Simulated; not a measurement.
System: MgO₂, space group R-3m (No. 166).

Starting cell:
```
CELL_PARAMETERS angstrom
1.60476 0.92651 3.49398
-1.60476 0.92651 3.49398
0.00000 -1.85302 3.49398
ATOMIC_POSITIONS crystal
Mg 0.00000 0.00000 0.00000
O 0.42879 0.42879 0.42879
O 0.57121 0.57121 0.57121
```

Computed with an electronic-structure code: one atom of a crystal moved over a plane, all else fixed, by plane-wave density functional theory with PAW datasets, free energies less that of the undisturbed cell. Level: PBEsol, no spin polarisation.

- wave cutoff: 420 eV
- k mesh: 12×12×12
- occupations: Gaussian
- smearing width: 0.05 eV
- k shift: (0, 0, 0) (mesh steps)
- start: as given
- moved atom: 1
- direction 1: (0.7071, 0.7071, 0) (Cartesian unit vector)
- direction 2: (0, 0, 1) (Cartesian unit vector)

What does the calculation give for the map of the energy change over displacement d2 and displacement d1? The grid: displacement d2 −0.2, −0.1, 0, 0.1, 0.2 Å; displacement d1 −0.2, −0.1, 0, 0.1, 0.2 Å.

At the origin the energy is lower than all eight neighbouring grid points, so a minimum lies at or close to the given structure. The energy change is least, 0.0000 eV/cell, at displacement d2 of 0 Å and displacement d1 of 0 Å, and largest, 0.3188 eV/cell, at displacement d2 of 0.2 Å and displacement d1 of −0.2 Å (and at equivalent points).

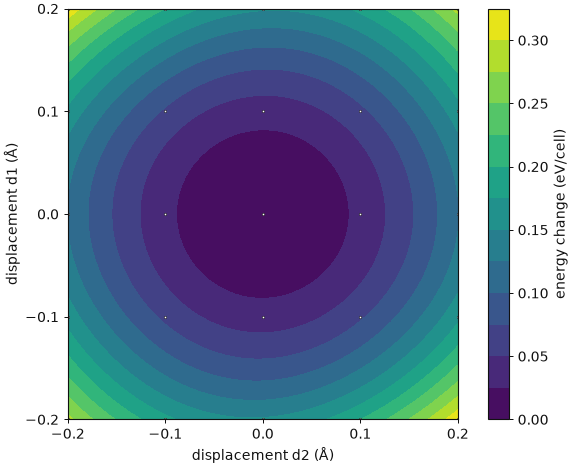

Caveats: reference crystal is not relaxed.

Time and hardware: 13 of the runs behind this (PBEsol single point; inputs of 3 atoms) took 3.6 to 38 s of wall time each (median 30 s), on one thread of Intel Xeon at 2.7 GHz. Launch command: `dft run input.yaml --threads 1 --pin off --max-ram 2560MiB --backend cpu --events-out ev --progress --plain --runs-dir out`. The hosts were shared, so the times are rough. The program was a development build.
